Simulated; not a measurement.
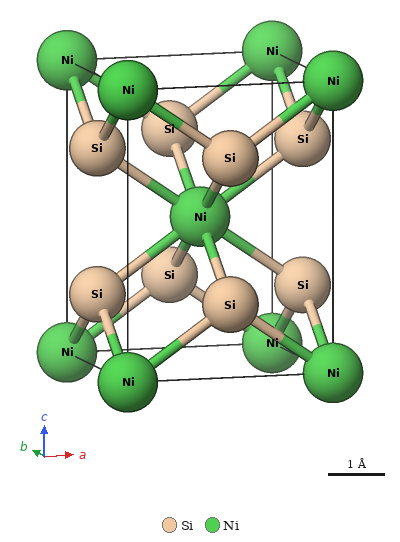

The structure (ball-and-stick view of the cell 2 times as large as that of the calculation, set on its symmetry axes, seen slightly off an axis). Near neighbours in the crystal (not all of them lie inside the picture): Si has 4 Ni at 2.33 Å; Ni has 8 Si at 2.33 Å.

## Single-point calculation of NiSi₂

- system: NiSi₂ (Fmmm, 3 atoms in the cell)
- method: DFT, PBEsol, plane waves, PAW, no spin polarisation

The structure derives from an entry of the Crystallography Open Database. Some settings of this run were made unusual or wrong on purpose.

Input
```yaml
crystal:
  lattice:
    - [0.0, 2.7496189519, 2.6957048548]
    - [2.6417907577, 0.0, 2.6957048548]
    - [2.6417907577, 2.7496189519, 0.0]
  atoms:
    - { symbol: Si, position: [0.25, 0.25, 0.25] }
    - { symbol: Si, position: [0.75, 0.75, 0.75] }
    - { symbol: Ni, position: [0.0, 0.0, 0.0] }
basis:
  ecutwfc: 420
kpoints:
  mp_grid: { grid: [16, 16, 16] }
hamiltonian:
  xc: pbesol
scf:
  occupations: { method: gaussian, width: 0.15 }
  convergence: { dr2_threshold: 1.0e-16 }
  max_iter: 50
output:
  forces: true
  eigenvalues: true
  stress: true
```

Machine: 1 thread of Intel Xeon @ 2.50GHz (Skylake/Cascade Lake), 32 GiB of memory available, shared host.

Launch command:
```bash
dft run input.yaml --threads 1 --pin off --max-ram 2560MiB --backend cpu --events-out ev --progress --plain --runs-dir out
```

Log
```
Engine: dft, x86_64-unknown-linux-gnu
Pseudopotentials: kind: paw
Pseudopotential: Si, paw, valence charge 4, recommended cutoff 420 eV (normal), Si.paw
Pseudopotential: Ni, paw, valence charge 18, recommended cutoff 420 eV (normal), Ni.paw
Functional definition: PBEsol
  exchange = pbesol_x
  correlation = pbesol_c
Crystal: 3 atoms, lattice volume = 39.163 Å³
Basis set: ecut = 420 eV, 749 PW (Γ), exchange–correlation on 54×54×54 points (8 copies of the dense FFT grid, shifted against one another)
Bands: 17, of which v1, the nominal top of the filled ones, is band 13 counted from 1 (12 counted from 0)
Symmetry: 8 space group operations
Space group: Fmmm (ITA 69), of the structure as read, at distance tolerance 3.4e-5 Å
k-points: 621 of 4096
Non-local potential: Si, projectors of the file, l = 0: 2, l = 1: 2, l = 2: 2
Non-local potential: Ni, projectors of the file, l = 0: 3, l = 1: 2, l = 2: 3, l = 3: 1
PAW form: soft (Blöchl's): semilocal exchange-correlation on the pseudo side does not see the compensation charge
PAW frozen core: Si, regenerated for the run's functional, and the local potential with it (the file was generated under x = pbe(κ = 0.804, μ = 0.2195149727645171), c = pbe(β = 0.06672455060314922))
PAW frozen core: Ni, regenerated for the run's functional, and the local potential with it (the file was generated under x = pbe(κ = 0.804, μ = 0.2195149727645171), c = pbe(β = 0.06672455060314922))
PAW one-centre angular grid: Si, 110 points (default); XC on 64 Gauss nodes
PAW one-centre angular grid: Ni, 590 points (default); XC on 64 Gauss nodes
Initial density: superposition of atomic densities (neutral atoms: chi_scale 0, normalization atom), corrected by the library's trained network
Initial wavefunctions: pseudopotential atomic-orbital guess
Functional: x = pbesol(κ = 0.804, μ = 0.12345679012345678), c = pbesol(β = 0.046)
SCF iter   1: F=—  HF=-7049.329620 eV  |F-HF|=—  |Δ(HF+E_count)|=         —  Δρ=2.31e-2  dr2=1.28e-1  ethr=1.77e-3  ⟨swp⟩=5.0  Hψ=53640  notcnv=0
preconditioner: auto → Kerker (q_TF=auto, 2.548 Å⁻¹)  [metal: Δε(μ)=0.008 eV  Ē_g=8.255 eV  σ=0.150 eV  W_gap=0.03  n_scr=14 (ndim 8)  ℏωp=25.2 eV  f_vac=0.000  D(μ)=0.85/eV (n_scr^D=0)]
SCF iter   2: F=—  HF=-7049.315834 eV  |F-HF|=—  |Δ(HF+E_count)|=   1.38e-2  Δρ=4.81e-3  dr2=6.66e-3  ethr=4.93e-4  ⟨swp⟩=2.0  Hψ=17427  notcnv=0  defer=12
SCF iter   3: F=—  HF=-7049.315070 eV  |F-HF|=—  |Δ(HF+E_count)|=   7.64e-4  Δρ=1.43e-3  dr2=7.47e-4  ethr=2.56e-5  ⟨swp⟩=1.0  Hψ=10542  notcnv=0  defer=12
SCF iter   4: F=—  HF=-7049.314941 eV  |F-HF|=—  |Δ(HF+E_count)|=   1.29e-4  Δρ=1.81e-4  dr2=5.10e-6  ethr=2.87e-6  ⟨swp⟩=2.4  Hψ=13727  notcnv=0  defer=12
SCF iter   5: F=—  HF=-7049.314956 eV  |F-HF|=—  |Δ(HF+E_count)|=   1.44e-5  Δρ=2.96e-5  dr2=3.58e-7  ethr=1.96e-8  ⟨swp⟩=2.0  Hψ=18639  notcnv=0  defer=12
SCF iter   6: F=—  HF=-7049.314956 eV  |F-HF|=—  |Δ(HF+E_count)|=   2.91e-7  Δρ=1.19e-5  dr2=6.15e-8  ethr=1.38e-9  ⟨swp⟩=2.1  Hψ=15149  notcnv=0  defer=12
SCF iter   7: F=—  HF=-7049.314956 eV  |F-HF|=—  |Δ(HF+E_count)|=   1.73e-9  Δρ=1.80e-6  dr2=9.76e-10  ethr=2.37e-10  ⟨swp⟩=2.0  Hψ=14597  notcnv=0  defer=12
SCF iter   8: F=—  HF=-7049.314956 eV  |F-HF|=—  |Δ(HF+E_count)|=  1.31e-10  Δρ=4.47e-7  dr2=8.64e-11  ethr=3.75e-12  ⟨swp⟩=2.3  Hψ=17488  notcnv=0  defer=12
SCF iter   9: F=—  HF=-7049.314956 eV  |F-HF|=—  |Δ(HF+E_count)|=  9.09e-13  Δρ=1.10e-7  dr2=6.01e-12  ethr=3.32e-13 (applied; sched 1.00e-12)  ⟨swp⟩=1.4  Hψ=12577  notcnv=0  defer=14
SCF iter  10: F=—  HF=-7049.314956 eV  |F-HF|=—  |Δ(HF+E_count)|=  1.82e-12  Δρ=2.57e-8  dr2=2.26e-13  ethr=2.31e-14 (applied; sched 1.00e-12)  ⟨swp⟩=2.2  Hψ=14426  notcnv=0  defer=15
SCF iter  11: F=—  HF=-7049.314956 eV  |F-HF|=—  |Δ(HF+E_count)|=    0.00e0  Δρ=6.84e-9  dr2=9.81e-15  ethr=8.68e-16 (applied; sched 1.00e-12)  ⟨swp⟩=2.1  Hψ=15773  notcnv=0  defer=15
SCF iter  12: F=—  HF=-7049.314956 eV  |F-HF|=—  |Δ(HF+E_count)|=  2.73e-12  Δρ=2.09e-9  dr2=9.14e-16  ethr=3.77e-17 (applied; sched 1.00e-12)  ⟨swp⟩=2.0  Hψ=18303  notcnv=0  defer=15
SCF iter  13: F=-7049.314956 eV  HF=-7049.314956 eV  |F-HF|=9.09e-13  |Δ(HF+E_count)|=  4.55e-12  Δρ=2.79e-10  dr2=1.98e-17  ethr=1.00e-12  ⟨swp⟩=3.1  Hψ=26481  notcnv=0
SCF 1 converged in 13 iterations: F = -7049.314956 eV  dr2 = 1.98e-17
  greatest PAW one-centre occupation: 1.001 electrons in one spin orbital (limit 2), on the Ni atom at site 2 (counted from 0), in its partial waves of l = 1
```

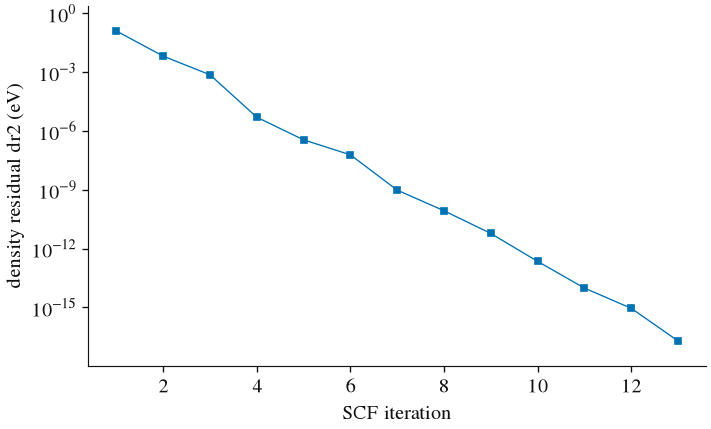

Convergence of the self-consistent field: density residual dr2 against the SCF iteration. The residual falls at every step.

```
SCF converged after 13 iterations
Free energy (F): -7049.314956 eV
Harris-Foulkes:  -7049.314956 eV  (|F-HF|=9.09e-13)
Internal energy: -7049.305258 eV  (E = F + TS)
E sigma→0 (E₀):  -7049.310107 eV
Entropy (-TS):   -0.009698 eV (-3.233 meV/atom)
Fermi energy:    13.331699 eV
--- Per-component energies (eV) ---
  E_band       = -342.647076
  E_kinetic    = 371.575345
  E_local      = -4894.346743  (includes V_loc(G=0)·N_el)
  E_nonlocal   = 680.684261
  E_hartree    = 2115.222020
  E_xc         = -198.523744
  E_vxc        = -209.267525  (∫ρ·V_xc dr)
  E_paw        = -2588.872389  (= ΣΔE_a)
  E_vpaw       = -521.736973  (= ΣTr[D̂ρ^β])
  E_aug_tail   = 0.000518  (compensation charges beyond the density's cutoff)
  E_ewald      = -2535.304936
  E_core_change = 0.260410  (= ΣΔE_core)
  E_smearing   = -0.009698  (= −TS)
  E_closure    = 0.000000  (closes the sum)
  Σ components = -7049.314956   (vs F -7049.314956, Δ=0.00e0)
--- Forces (eV/Å), atoms counted from 1 ---
  atom   1  Si    -0.00000000     0.00000000     0.00000000
  atom   2  Si     0.00000000     0.00000000     0.00000000
  atom   3  Ni     0.00000000     0.00000000    -0.00000000
  max |Σ_I F_I| component: 1.97e-31 eV/Å
--- Stress (GPa, compression-positive) ---
        1.073134       0.000000       0.000000
        0.000000      -1.207856       0.000000
        0.000000       0.000000      -0.029630
  P = ⅓ Tr σ = -0.0548 GPa (-0.548 kbar)
--- Band table (eV; the first three rows and the last of 621) ---
  k-point 0: bands = ["-91.0296", "-51.5756", "-51.5753", "-51.5734", "-0.6261", "7.9848", "8.0564", "8.1212", "9.7166", "9.8190", "13.1190", "14.8160", "15.0740", "15.3128", "15.3268", "15.5507", "15.7592"]
  k-point 1: bands = ["-91.0296", "-51.5757", "-51.5753", "-51.5735", "-0.5676", "7.9122", "8.0492", "8.1210", "9.7053", "9.8071", "13.0436", "14.2182", "14.6600", "14.7625", "15.8469", "15.9655", "16.5311"]
  k-point 2: bands = ["-91.0296", "-51.5757", "-51.5754", "-51.5735", "-0.3928", "7.5878", "8.0988", "8.1637", "9.6773", "9.7765", "12.4607", "13.9437", "14.1761", "14.2013", "16.1592", "16.3648", "17.2221"]
  k-point 620: bands = ["-91.0296", "-51.5759", "-51.5757", "-51.5745", "3.4222", "5.1739", "5.9796", "8.5368", "8.9712", "9.5901", "9.7419", "9.8127", "10.1989", "12.9452", "14.6682", "21.0153", "21.0843"]
```

Outcome

- outcome: converged
- space group (tolerance 0.01 Å): Fmmm (69)
- electrons treated: 26
- free energy: −7049.3150 eV
- Fermi energy: 13.332 eV
- gap on the k-point mesh: none (metallic)
- pressure: −0.05 GPa
- largest force (length of the vector): under 0.001 eV/Å
- wall time: 31 s
- peak memory: 0.65 GiB

Notes

A setting was made wrong on purpose: an extremely tight threshold (`scf.convergence.dr2_threshold`). The threshold was met all the same, at the cost of more iterations.
